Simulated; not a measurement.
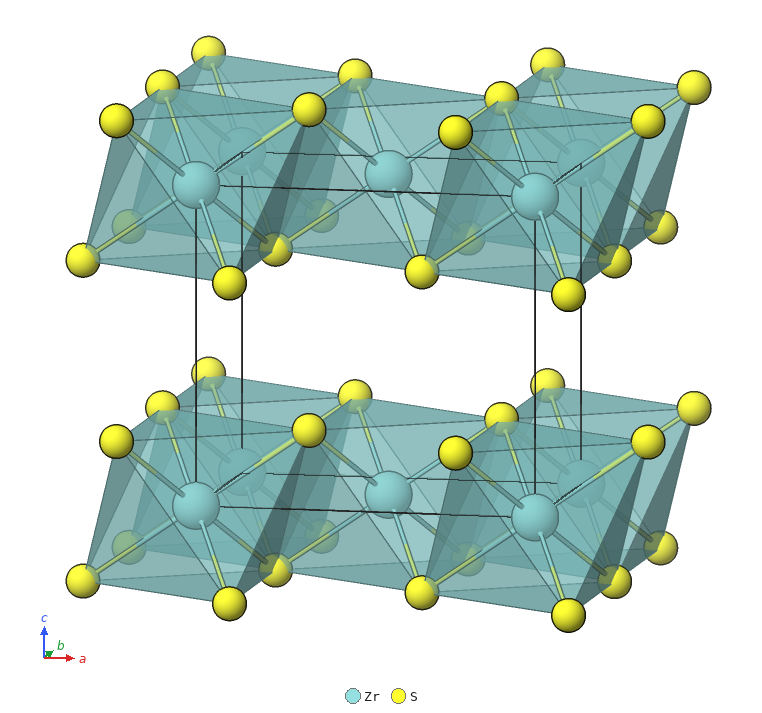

An orthographic polyhedral view of the structure, slightly off an axis. Thin lines show the conventional unit cell, with boundary atoms drawn in all their periodic places. Some atoms of the next cells are drawn as well. Cell: a = 6.284 Å, b = 3.945 Å, c = 5.886 Å, α = 90.00°, β = 90.00°, γ = 90.00°.

- Its composition is ZrS2.
- Its lattice is base-centred monoclinic, its space group C2/m (No. 12).
- The cell holds 6 atoms (2 Zr, 4 S), Z = 2.
- The polyhedra are ZrS6 octahedra; they share edges.
- Zr is linked to six S in an octahedral arrangement at about 2.5 to 2.7 Å. About every S there are three Zr in a trigonal pyramidal arrangement at about 2.5 to 2.7 Å. Not all metal-metal contacts are counted.
- The bonds build ZrS2 layers parallel to (001).

Starting structure: a structure as deposited in the Crystallography Open Database. The cell was then strained or its atoms displaced on purpose. A calculation with the program used it as input.

At this level of theory the cell isn't at rest (stretched, at -7 GPa and force components up to 0.7 eV/Å), so its distances can differ from those at equilibrium, the more so the softer the solid.

The PBEsol single point behind this (3 atoms in its input) took 11 s (wall time) on one thread (processor not recorded). The program was a development build.
